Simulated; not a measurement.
Consider Ti$_{8}$C$_{5}$.

```
Ti C
1.0
     6.07459    0.00000    0.00000
    -3.03729    5.26075    0.00000
     0.00000    0.00000   14.74747
Ti C
24 15
Direct
  0.16228 0.83772 0.08757
  0.82894 0.17106 0.42090
  0.49561 0.50439 0.75424
  0.16228 0.32455 0.08757
  0.82894 0.65788 0.42090
  0.49561 0.99122 0.75424
  0.67545 0.83772 0.08757
  0.34212 0.17106 0.42090
  0.00878 0.50439 0.75424
  0.99122 0.49561 0.24576
  0.65788 0.82894 0.57910
  0.32455 0.16228 0.91243
  0.50439 0.49561 0.24576
  0.17106 0.82894 0.57910
  0.83772 0.16228 0.91243
  0.50439 0.00878 0.24576
  0.17106 0.34212 0.57910
  0.83772 0.67545 0.91243
  0.00000 0.00000 0.24490
  0.66667 0.33333 0.57823
  0.33333 0.66667 0.91157
  0.66667 0.33333 0.08843
  0.33333 0.66667 0.42177
  0.00000 0.00000 0.75510
  0.83333 0.66667 0.16667
  0.50000 0.00000 0.50000
  0.16667 0.33333 0.83333
  0.33333 0.16667 0.16667
  0.00000 0.50000 0.50000
  0.66667 0.83333 0.83333
  0.83333 0.16667 0.16667
  0.50000 0.50000 0.50000
  0.16667 0.83333 0.83333
  0.33333 0.66667 0.16667
  0.00000 0.00000 0.50000
  0.66667 0.33333 0.83333
  0.00000 0.00000 0.00000
  0.66667 0.33333 0.33333
  0.33333 0.66667 0.66667
```

Space group R-3m; a cell that goes back to a database of computed crystals (as listed there, or changed since), not necessarily the ambient phase; computed without spin polarisation.

Level of theory: DFT PBEsol, scalar-relativistic, plane waves, PAW.

Question: What will maps of the valence pseudo-density and electron localisation function show?

Answer: Ti–C (2.10 Å): the density is about 0.57 e/Å³ at the midpoint; the ELF peaks at about 0.75 in the valence shell of C, 0.7 Å from its nucleus, and is about 0.25 at the midpoint.
Ti–Ti (2.88 Å): ρ is about 0.25 e/Å³ halfway; the ELF is about 0.20 at the midpoint; no shared electron pair shows on this line.
Ti–C (2.14 Å): ρ at the midpoint is about 0.53 e/Å³; the ELF peaks at about 0.80 in the valence shell of C, 0.7 Å from its nucleus, and is about 0.25 at the midpoint.
The ELF has a maximum of about 0.80 in the space between the atoms, 2.1 Å from six Ti atoms, on no atom or two-centre bond.

Question: Does the calculation give a band gap?

Answer: It is metallic or semimetallic at this level of theory: no gap opens.

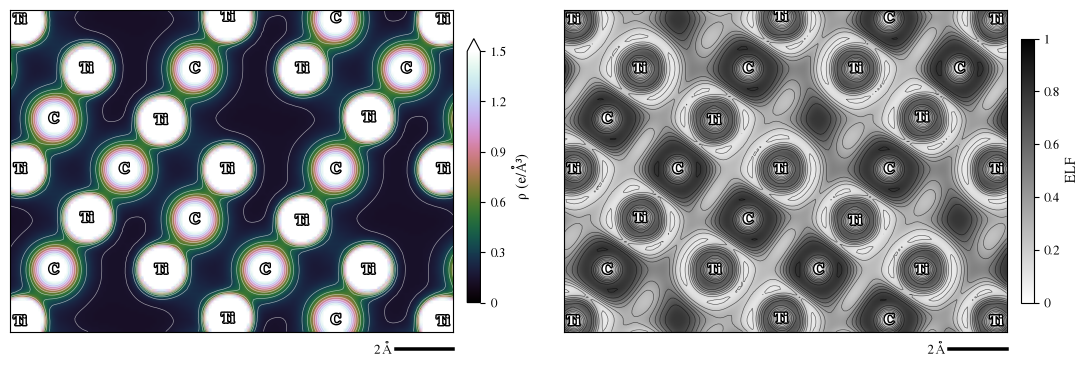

Computed valence pseudo-density and electron localisation function on the (110) plane of the conventional cell, in this order. 

The density is the valence pseudo-density of a PAW calculation; it isn't the true density close to the nuclei.

A run of the PBEsol cell relaxation behind this (13 atoms in its input) took 41 s on 4 threads of Arm Neoverse V2, with a peak memory of 0.8 GiB. Command: `dft run input.yaml --threads 4 --pin off --max-ram 12288MiB --backend cpu --events-out ev --progress --plain --runs-dir out`. The host was shared with other jobs. The program was a development build.
